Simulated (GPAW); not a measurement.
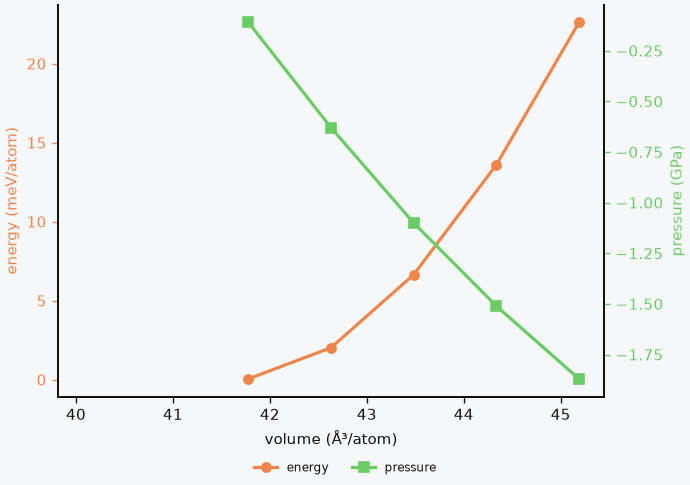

The picture above shows the energy and pressure against volume for I, space group Cmce (No. 64).

Cell as given: a = 4.353 Å, b = 4.353 Å, c = 9.793 Å, α = 90.00°, β = 90.00°, γ = 66.76°; 4 atoms.

Computed with GPAW 26.7.0: PAW DFT in plane waves, on a grid or in atomic orbitals, no spin polarisation; energies at scaled volumes of the given cell, shape and fractions fixed, counted from the fit's minimum, third-order Birch-Murnaghan fit. Level: LDA.

| setting | value |
| --- | --- |
| k mesh | 6×6×3 |
| occupations | Fermi–Dirac |
| smearing width | 0.05 eV |
| potentials | GPAW PAW data sets (gpaw data 1.2.1) |
| wave cutoff | 600 eV |
| program settings | basis pw |

The points at volume 40.07 Å³/atom and 40.93 Å³/atom are left out of the plot. What values does the calculation give there?

```tsv
volume (Å³/atom)	energy (meV/atom)	pressure (GPa)
40.07	5.47	1.17
40.93	1.06	0.49
```

Limits of the calculation: the atomic fractions, and in a volume scan the shape, are frozen while scaling, which makes layered, chain and framework solids too stiff.

Run time: the LDA equation of state behind this (4 atoms in its input) took 15 min of wall time on one thread of Intel Xeon at 2.5 GHz (Skylake/Cascade Lake). The host was shared with other jobs.
